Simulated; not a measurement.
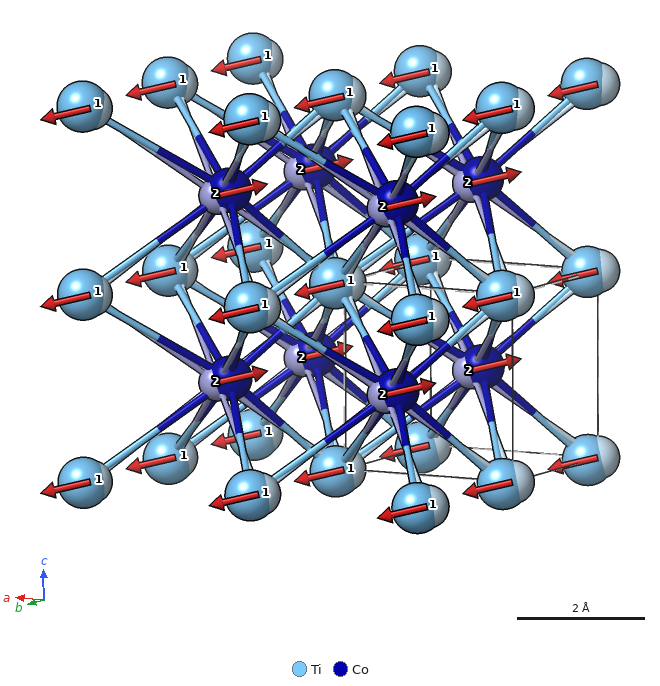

A crystal of TiCo (built on the TiCo-type type), drawn pale, and a changed version of it, drawn solid. The red arrows show how the atoms are displaced (without the part that the change of the cell carries along), magnified 5 times. Besides, the cell is strained by +0.9 % along [0 1 3], +0.1 % along [−1 3 −1], −0.8 % roughly along [3 1 0] (volume +0.2 %). A ball-and-stick model of the cell of the calculation, repeated 2 × 2 × 2 with one cell outlined, seen from a free direction.

Theory: DFT r2SCAN, scalar-relativistic, plane waves, PAW. Settings: plane-wave cutoff 500 eV; k-point mesh 12 × 12 × 12; occupations gaussian; smearing width 0.05 eV; collinear spin.

Q: Describe the displacements and the computed response.

A: Atoms are displaced by 0.17 Å relative to the cell: Co2 0.17 Å roughly along [−3 −2 1], Ti1 0.17 Å roughly along [3 2 −1]. No relaxation follows. Among the bonded contacts that change: Co–Ti 2.589 → 2.293 to 2.878 Å. The space group (tolerance 0.01 Å) goes from Pm-3m (No. 221) to P1 (No. 1). The energy rises by 154 meV per atom. The pressure goes from −0.2 to 4.3 GPa. The principal stresses (compression positive) are 8.3 GPa along [3 3 −2], 2.9 GPa roughly along [1 1 3], 1.7 GPa roughly along [1 −1 0]. The largest forces, 1.8 eV/Å, act on Ti1 and Co2; on Co2 it points along [3 2 −1]. The forces point straight back along the displacements (cosine −1.00). The absolute magnetisation per cell goes from 1.94 to 1.63 μB (net moment 0.90 and 1.00 μB). It is metallic before and after.

Of two timed runs behind this (r2SCAN single point; inputs of 2 atoms), the shorter took 8.3 s of wall time and the longer 2.1 min, on 4 threads of Intel Xeon Platinum 8259CL (Skylake/Cascade Lake). Launch command: `dft run input.yaml --threads 4 --pin off --max-ram 7168MiB --backend cpu --events-out ev --progress --plain --runs-dir out`. The hosts were shared, so the times are rough. The program was a development build.
